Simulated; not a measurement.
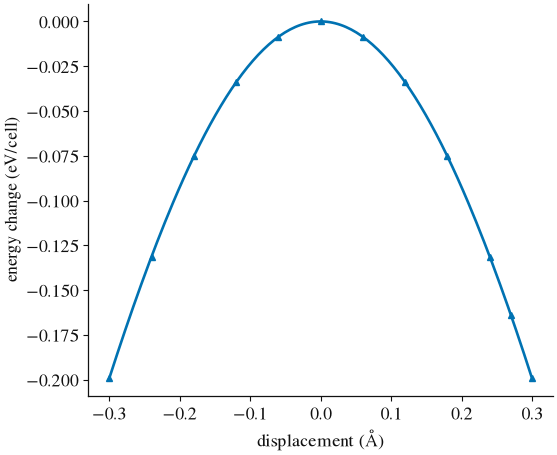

The picture above shows the energy change against displacement for W₃O, space group Pm-3n (No. 223).

The given structure:
```
CELL_PARAMETERS angstrom
4.83135 0.00000 0.00000
0.00000 4.83135 0.00000
0.00000 0.00000 4.83135
ATOMIC_POSITIONS crystal
W 0.50000 0.75000 0.00000
W 0.00000 0.50000 0.75000
W 0.25000 0.00000 0.50000
W 0.50000 0.25000 0.00000
W 0.00000 0.50000 0.25000
W 0.75000 0.00000 0.50000
O 0.50000 0.50000 0.50000
O 0.00000 0.00000 0.00000
```

Method: one atom of a crystal moved along a line, all else fixed, by plane-wave density functional theory with PAW datasets, free energies less that of the undisturbed cell; scalar-relativistic. Level: PBEsol, no spin polarisation.

```tsv
setting	value
wave cutoff	420 eV
k mesh	8×8×8
occupations	Gaussian
smearing width	0.15 eV
k shift	(0, 0, 0) (mesh steps)
start	relaxed
moved atom	7
direction	(1, 0, 0) (Cartesian unit vector)
```

The points at displacement −0.24, −0.12, 0.06, 0.18 and 0.3 follow from computed ones by symmetry.

### Is the given structure stable along this path?

No: the energy falls on both sides, so the starting structure is a maximum along this path and is unstable to this distortion.

### At which displacement is the energy change least?

The lowest computed point is at displacement −0.30 Å (−0.1993 eV/cell), at the edge of the range, so the minimum may lie beyond it; the curve passes over a maximum at 0.00 Å (0.0000 eV/cell).

Note: no spin polarisation, a magnetic state may lie lower.

Timing: 7 of the runs behind this (PBEsol single point; inputs of 8 atoms) took 26 to 63 s of wall time each (median 59 s), on 2 threads of Intel Xeon at 2.5 GHz (Skylake/Cascade Lake). Launch command: `dft run input.yaml --threads 2 --pin off --max-ram 5120MiB --backend cpu --events-out ev --progress --plain --runs-dir out`. The hosts were shared, and the program was a development build.
